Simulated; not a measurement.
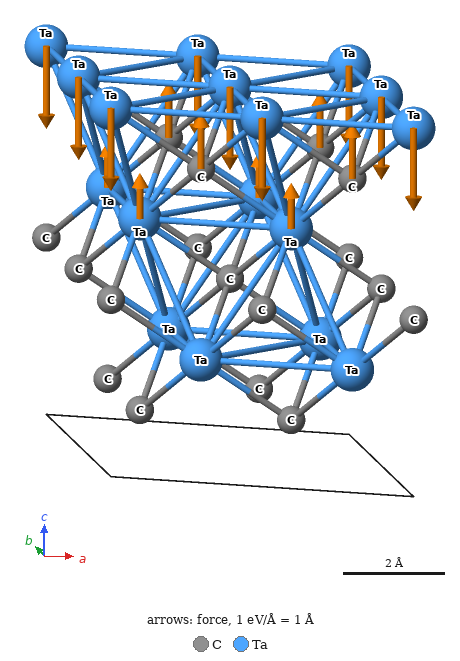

Starting geometry of a slab of composition TaC (cut from the Fm-3m phase) with the computed forces as orange arrows. A ball-and-stick model of the cell of the calculation, outlined in the plane, without the vacuum, seen slightly off an axis.

Case: clean slab, lower planes held. The slab is the (1 1 1) face of TaC. 12 atoms are held fixed.

Theory: DFT PBE, scalar-relativistic, plane waves, PAW. Set-up: plane-wave cutoff 420 eV; k-point mesh 4 × 4 × 1; occupations gaussian; smearing width 0.1 eV; no spin polarisation; dipole correction; atoms relaxed in a fixed cell; force threshold 0.03 eV/Å; at most 70 steps.

Is this structure relaxed? If not, where do the atoms go?

It isn't relaxed: the largest force vector, on Ta atoms, is 1.68 eV/Å. The atoms end up moving mostly along the starting forces (cosine between the two patterns 0.98). The largest moves, 0.090 Å, are those of Ta atoms. By element the largest moves are Ta 0.090 Å, C 0.051 Å. The cell stays as it was. Some distances before and after: Ta–Ta 3.164 → 3.071 Å, C–Ta 2.238 → 2.160 Å, Ta–Ta 3.164 → 3.186 Å, C–Ta 2.238 → 2.252 Å. Bond angles that change, for instance: Ta–C–Ta 90.0° → 94.2°, Ta–C–Ta 180.0° → 176.4°. Over 4 geometry steps the energy falls by 0.488 eV per cell of the calculation. Largest force component left free by the constraints: 1.7 eV/Å at the start, 0.004 eV/Å at the end.

Cost: a run of the PBE relaxation behind this (24 atoms in its input) took 76 s on 4 threads of Arm Neoverse V1, with a peak memory of 1.7 GiB. Command: `dft run input.yaml --threads 4 --pin off --max-ram 10240MiB --backend cpu --events-out ev --progress --plain --runs-dir out`. The host was shared, so the time is rough. The program was a development build.
